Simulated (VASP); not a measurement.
Crystal: TlPPd5, a cell listed in the Materials Project, as set up for an electronic-structure calculation.

```
CELL_PARAMETERS angstrom
3.97129 0.00000 0.00000
0.00000 3.97129 0.00000
0.00000 0.00000 7.06476
ATOMIC_POSITIONS crystal
Tl 0.50000 0.50000 0.00000
Pd 0.00000 0.00000 0.00000
Pd 0.50000 0.00000 0.69694
Pd 0.50000 0.00000 0.30306
Pd 0.00000 0.50000 0.69694
Pd 0.00000 0.50000 0.30306
P 0.00000 0.00000 0.50000
```

Q: What does its first Brillouin zone look like, and which path through it is standard?

A: It has a primitive tetragonal lattice (tP; extended symbol tP1). The zone is a parallelepiped in its combinatorial type: 6 faces (6 with 4 edges), 12 edges, 8 vertices. Path: Γ–X–M–Γ–Z–R–A–Z | X–R | M–A.

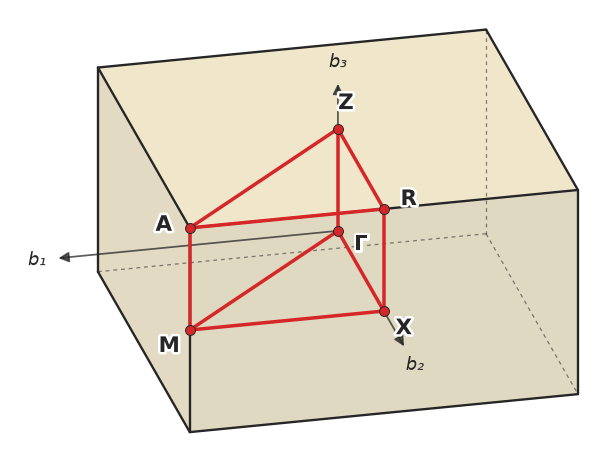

Labels and path follow the convention of Hinuma et al. (2017), as computed by seekpath; the arrows show the directions of the reciprocal primitive vectors b₁, b₂, b₃, in which coordinates are given; lengths include the factor 2π.

```json
{"point": "Γ", "k₁": "0", "k₂": "0", "k₃": "0", "length of k (1/Å)": "0.000"}
{"point": "Z", "k₁": "0", "k₂": "0", "k₃": "1/2", "length of k (1/Å)": "0.445"}
{"point": "M", "k₁": "1/2", "k₂": "1/2", "k₃": "0", "length of k (1/Å)": "1.119"}
{"point": "A", "k₁": "1/2", "k₂": "1/2", "k₃": "1/2", "length of k (1/Å)": "1.204"}
{"point": "R", "k₁": "0", "k₂": "1/2", "k₃": "1/2", "length of k (1/Å)": "0.907"}
{"point": "X", "k₁": "0", "k₂": "1/2", "k₃": "0", "length of k (1/Å)": "0.791"}
```

Timing: the PBE single point behind this (7 atoms in its input) took 2.9 min of wall time on one MPI rank of Intel Xeon Platinum 8488C (Sapphire Rapids). Launch command: `mpirun -np 1 vasp_std > vasp.out`. The host was shared, so the time is rough.
